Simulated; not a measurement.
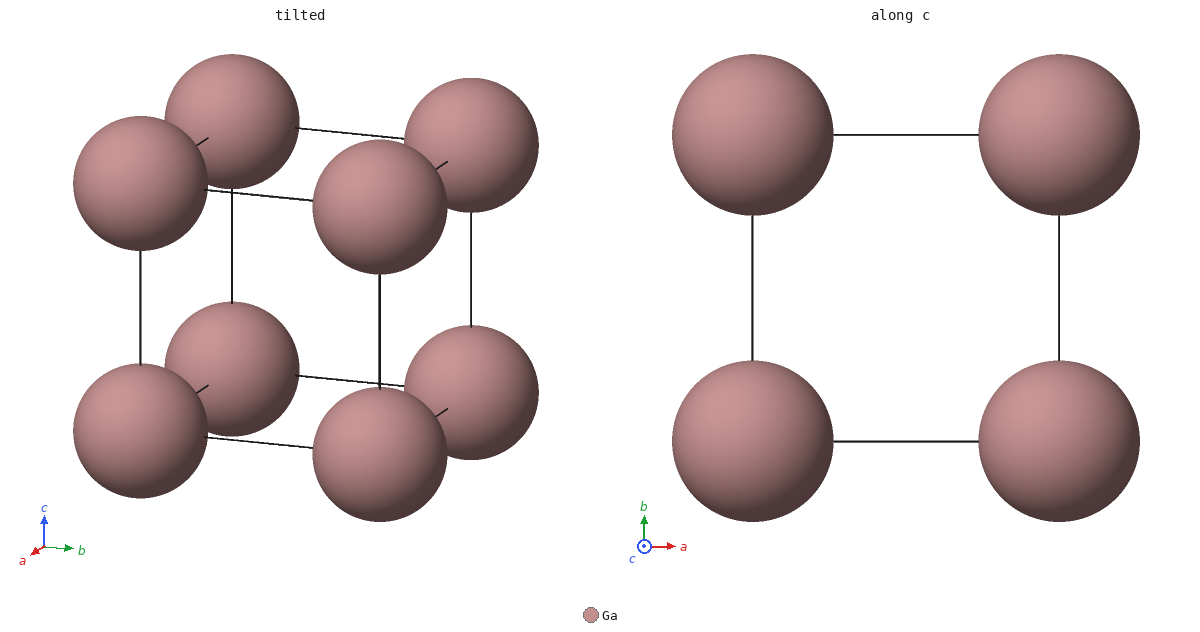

This spheres-only model is shown slightly off an axis and along the c axis. Atoms at the boundary of the conventional unit cell (the box) are drawn once for each face, edge or corner they touch.

Lattice: a = 2.717 Å, b = 2.717 Å, c = 2.717 Å, α = 90.00°, β = 90.00°, γ = 90.00°.

### What is the number of atoms per cell?

1 (gallium), counting shared atoms by their share.

### Which space group does it belong to?

Pm-3m (No. 221), with Ga on 1a.

### To which structure type does it belong?

Simple cubic (α-Po type).

The structure comes from a structure as deposited in the Crystallography Open Database, with elements exchanged, so it need not be a known form of the compound. The structure drawn was relaxed with DFT PBE, scalar-relativistic, plane waves, PAW.

Run time: the PBE cell relaxation behind this took 8.2 s (wall time) on one thread of Arm Neoverse V1, with a peak memory of 0.32 GiB. The host was shared, so the time is rough. The program was a development build.
